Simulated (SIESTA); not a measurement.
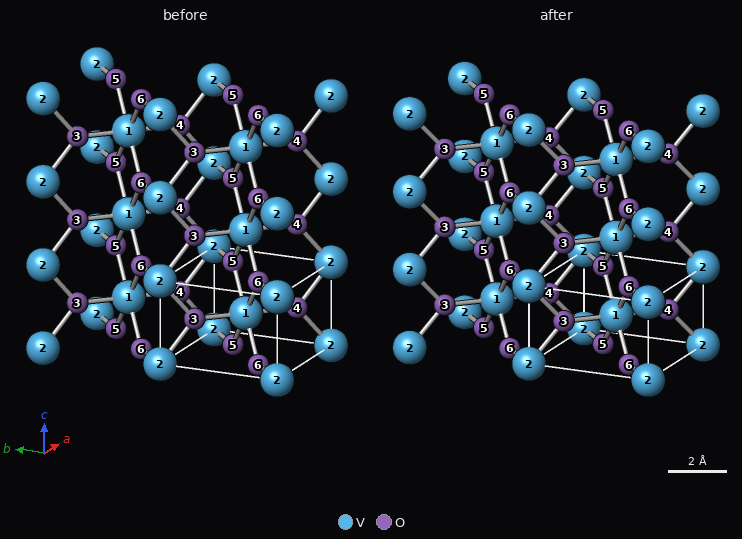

The structure of a crystal of VO2 (set up in P4_2/mnm) before (left) and after (right) a relaxation, at one scale.

The picture is a ball-and-stick view of the cell of the calculation, repeated 1 × 2 × 3 with one cell outlined, seen from a free direction.

The run lets cell and atoms move.

The calculation used Kohn-Sham DFT of a periodic cell, PBE, PseudoDojo 0.4 standard, converted to PSML (SIESTA).

Input
```python
from ase import Atoms
from ase.calculators.siesta import Siesta
from ase.units import Ry, GPa
from ase.optimize import LBFGS
from ase.filters import FrechetCellFilter

atoms = Atoms(
    ['V', 'V', 'O', 'O', 'O', 'O'],
    cell=[
        [4.5072020454, 0.0, 0.0],
        [0.0, 4.5072020454, 0.0],
        [0.0, 0.0, 3.04445],
    ],
    scaled_positions=[
        [0.5, 0.5, 0.5],
        [0.0, 0.0, 0.0],
        [0.200358, 0.799642, 0.5],
        [0.799642, 0.200358, 0.5],
        [0.700358, 0.700358, 0.0],
        [0.299642, 0.299642, 0.0],
    ],
    pbc=True,
)

fdf = {
    'SCFMustConverge': False,
    'DM.InitSpin': ['  1   2.000', '  2   2.000', '  3   0.000', '  4   0.000', '  5   0.000', '  6   0.000'],
    'OccupationFunction': 'FD',
    'ElectronicTemperature': '0.05 eV',
    'MaxSCFIterations': '200',
    'SCF.Mixer.Method': 'Pulay',
    'SCF.Mixer.Weight': '0.1',
    'SCF.Mixer.History': '10',
    'SCF.DM.Tolerance': '5.0e-05',
    'SCF.H.Tolerance': '1.0e-03 eV',
    'WriteForces': 'true',
    'Charge.Mulliken': 'end',
}
calc = Siesta(
    label="VO2",
    command="siesta < PREFIX.fdf > PREFIX.out",
    pseudo_path="pseudos",
    pseudo_qualifier="",
    xc=('GGA', 'PBE'),
    basis_set="TZP",
    mesh_cutoff=800 * Ry,
    energy_shift=0.002 * Ry,
    kpts=[4, 4, 6],
    spin="collinear",
    fdf_arguments=fdf,
)
atoms.calc = calc

opt = LBFGS(FrechetCellFilter(atoms), trajectory="relax.traj")
converged = opt.run(fmax=0.02, steps=40)
print("converged:", converged)
print("cell (A):", atoms.cell.cellpar().round(5))
print("scaled positions:")
print(atoms.get_scaled_positions().round(6))
print(f"energy = {atoms.get_potential_energy():.6f} eV")
free = atoms.get_potential_energy(force_consistent=True)
print(f"free energy = {free:.6f} eV")
print("forces (eV/A):")
print(atoms.get_forces(apply_constraint=False).round(6))
print("stress (GPa, Voigt order, tension positive):", (atoms.get_stress() / GPa).round(4))
```

Launched with:
```bash
python run.py
```

> Summarise the run.

The run was cut off at its time limit before it had confirmed the relaxation, so the last structure need not be the relaxed one. The energy falls by 43.9 meV per atom in 10 geometry steps. The largest force component goes from 0.19 to 0.018 eV/Å. Pressure: −6.90 GPa at the start and 0.37 GPa at the end. The largest moves relative to the cell, 0.004 Å, are those of O3, O4, O5 and O6. O6 goes along [1 1 0]. V stays in place. The drawn cell changes as follows: a = b 4.507 → 4.591 Å (+1.9 %), c 3.044 → 2.852 Å (−6.3 %); the volume changes by −2.8 %. Among the contacts that change: V1–V1 3.044 → 2.852 Å, V1–O5 1.987 → 1.927 Å, V1–O3 1.910 → 1.950 Å. Bond angles that change, for instance: V2–O3–V2 100.0° → 95.4°, O5–V1–O5 100.0° → 95.4°, O5–V1–O6 80.0° → 84.6°. The space group stays P4_2/mnm (No. 136). Cost: 42 min on 1 thread of Arm Neoverse V2 (shared host), peak memory 0.59 GiB.
